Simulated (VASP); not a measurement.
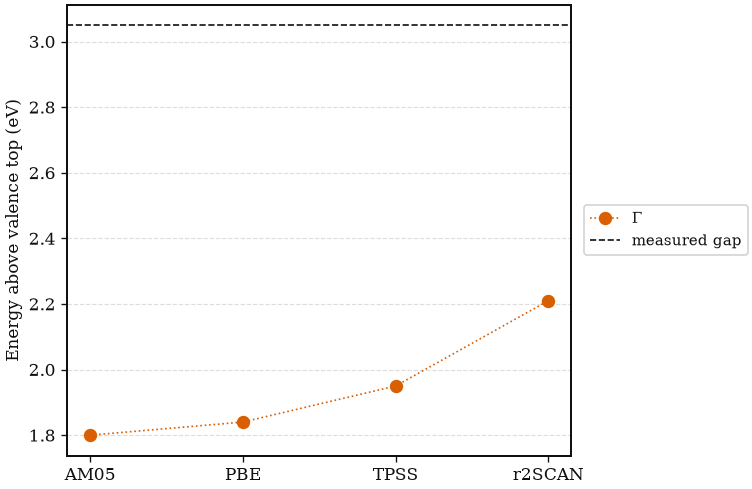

Lowest conduction level at Γ, counted from the valence-band top at Γ, by several methods on one cell of rutile TiO2, space group P4_2/mnm, 6 atoms in the cell; a = 4.600 Å, c = 2.959 Å (tetragonal axes). All runs are without spin-orbit coupling and carry no moments. The dashed line is the measured gap, 3.05 eV (arXiv:2112.05953).

How far does each method lie from the measured gap?

The misses are −1.25 eV for AM05, −1.21 eV for PBE, −1.10 eV for TPSS and −0.84 eV for r2SCAN. r2SCAN is closest on these settings. The measured value also holds zero-point and thermal shifts, which these runs lack.

How do the methods rank at Γ?

From low to high: AM05 1.80, PBE 1.84, TPSS 1.95, r2SCAN 2.21 eV. Too close to rank are AM05 against PBE (different meshes and cutoffs).

| method | program | Γ (eV) |
| --- | --- | --- |
| AM05 | VASP | 1.80 |
| PBE | VASP | 1.84 |
| TPSS | VASP | 1.95 |
| r2SCAN | VASP | 2.21 |

Settings. AM05: VASP PAW PBE potentials, release 64 (Ti_sv, O), 6×6×9 k mesh, 520 eV cutoff, Fermi-Dirac smearing of 0.05 eV (VASP 6.6.1). PBE: VASP PAW PBE potentials, release 64 (Ti_sv, O), 7×7×11 k mesh, 800 eV cutoff, Gaussian smearing of 0.01 eV (VASP). TPSS: VASP PAW PBE potentials, release 64 (Ti_sv, O), 6×6×9 k mesh, 520 eV cutoff, Fermi-Dirac smearing of 0.05 eV (VASP 6.6.1). r2SCAN: VASP PAW PBE potentials, release 64 (Ti_sv, O), 6×6×9 k mesh, 520 eV cutoff, Fermi-Dirac smearing of 0.05 eV (VASP).

These are four of the 19 methods that were run on this cell. Runs that lie over 0.07 eV from the median of the programs for their method weren't drawn. LDA, GGA and most meta-GGA functionals understate gaps. The cell is a database's computed one. AM05, TPSS and r2SCAN: the PAW data sets were made with another functional.

Run times: 4 of the runs behind this (VASP; inputs of 6 atoms) took 84 s to 45 min of wall time each, on one MPI rank of various AMD EPYC and Intel Xeon processors. Of these: AM05 band structure, 84 s; TPSS band structure, 10 min; r2SCAN band structure, 12 min. Launch command: `mpirun -np 1 vasp_std > vasp.out`. Each time covers all that its run computed. The hosts were shared, so the times are rough.
